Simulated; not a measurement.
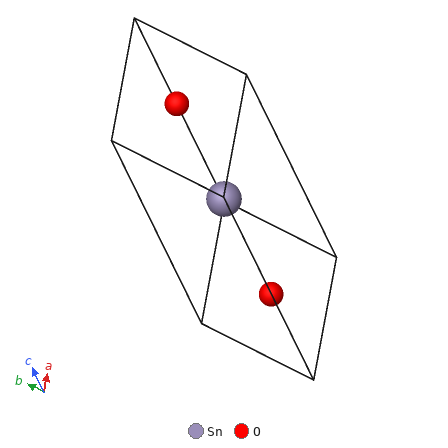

System: SnO₂, space group R-3m (No. 166). The picture shows the cell.

Structure:
```
CELL_PARAMETERS angstrom
1.61709 0.93363 4.80059
-1.61709 0.93363 4.80059
0.00000 -1.86726 4.80059
ATOMIC_POSITIONS crystal
Sn 0.50000 0.50000 0.50000
O 0.76283 0.76283 0.76283
O 0.23717 0.23717 0.23717
```

How it was computed, with an electronic-structure code: Born effective charges by linear response at the zone centre, in units of the proton charge, Cartesian axes of the given cell; plane-wave DFT, no spin polarisation. Level: LDA.

k mesh 7×7×7; occupations fixed; potentials built-in PAW; wave cutoff 420 eV; density cutoff 1680 eV; program settings xc grid level 2, xc grid task dfpt_response.

Predict the mean Born effective charge of each atom. The cases: Sn; O 1; O 2.

The largest in size is that of Sn, 3.66 e, and the charges add up to 0.00 e. Sn is the most anisotropic: its diagonal components run from 1.94 to 4.52 e. The Born charge xx, in e, is 4.521 for Sn, −2.260 for O 1 and −2.260 for O 2. The Born charge zz, in e, is 1.944 for Sn, −0.972 for O 1 and −0.972 for O 2.

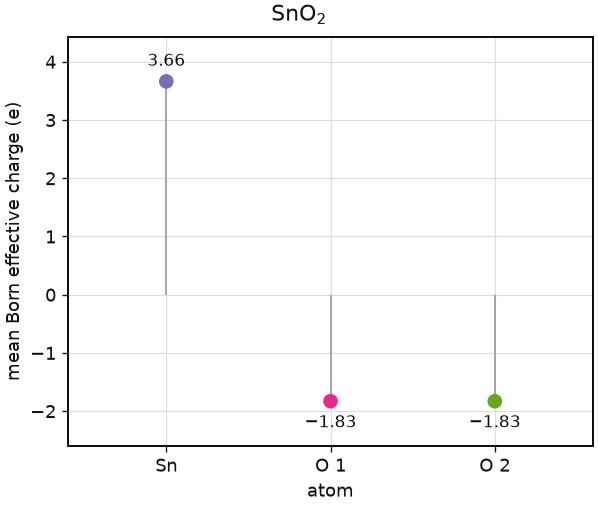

Limits of the calculation: spin-orbit coupling left out, heavy elements.

Timing: the LDA phonon run behind this took 87 s (wall time) on 2 threads of Intel Xeon at 2.7 GHz, with a peak memory of 0.66 GiB. Launch command: `dft run input.yaml --threads 2 --pin off --max-ram 5632MiB --backend cpu --events-out ev --progress --plain --runs-dir out`. The host was shared, and the program was a development build.
